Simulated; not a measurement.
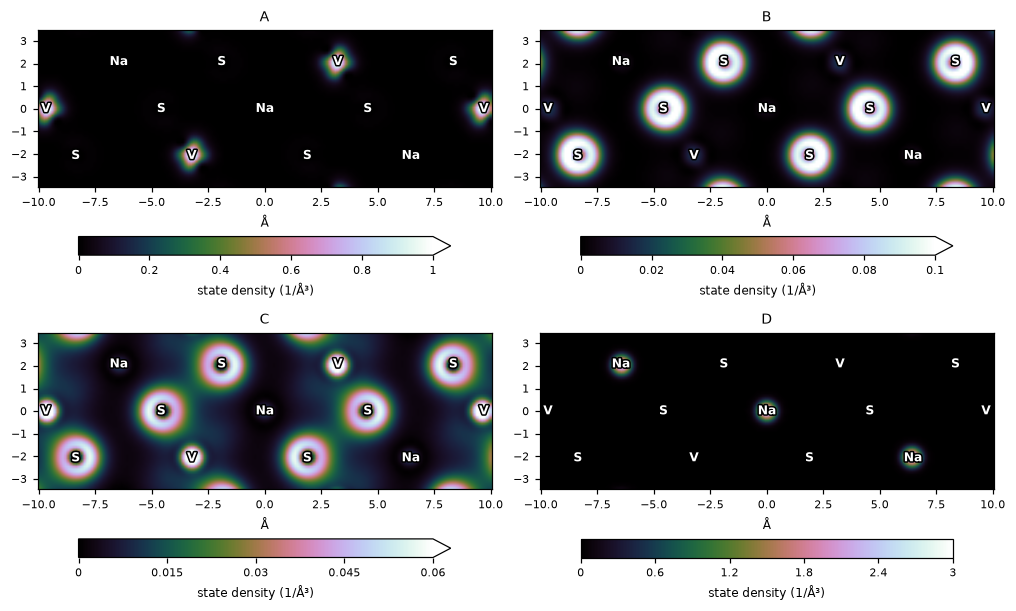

NaVS2: densities of the states in four energy windows, on the (110) plane of the conventional cell.

Space group R-3m; spin-polarised. Net moment 2.0 μB in the 4-atom cell of the calculation; other magnetic orders weren't tried. The cell comes from a database of computed structures, not from a measurement.

Theory: DFT PBE, scalar-relativistic, plane waves, PAW.

Core electrons are frozen (PAW), so the fields are smoothed inside the atomic spheres.

The windows, about the Fermi level, are −23.86 to −23.76 eV, −13.9 to −12.3 eV, −5.7 to −3.8 eV and −0.25 to +0.25 eV. Which panel shows which?

Answer. Panel A: −0.25 to +0.25 eV, the states at the Fermi level, mainly V 3d (85 %) and S 3p (15 %).
Panel B: −13.9 to −12.3 eV, a separate group of bands (semicore or deep states), mainly S 3s (85 %).
Panel C: −5.7 to −3.8 eV, the lower third of the occupied valence band, mainly S 3p (80 %) and V 3d (10 %).
Panel D: −23.86 to −23.76 eV, a separate group of bands (semicore or deep states), mainly Na 2p (over 95 %).
The characters are Löwdin shares on a minimal set of atomic orbitals.

Time and hardware: of two timed runs behind this (inputs of 4 atoms), the shorter took 85 s of wall time and the longer 3 min, on 2 threads of Intel Xeon at 2.5 GHz (Skylake/Cascade Lake). The hosts were shared, and the program was a development build.
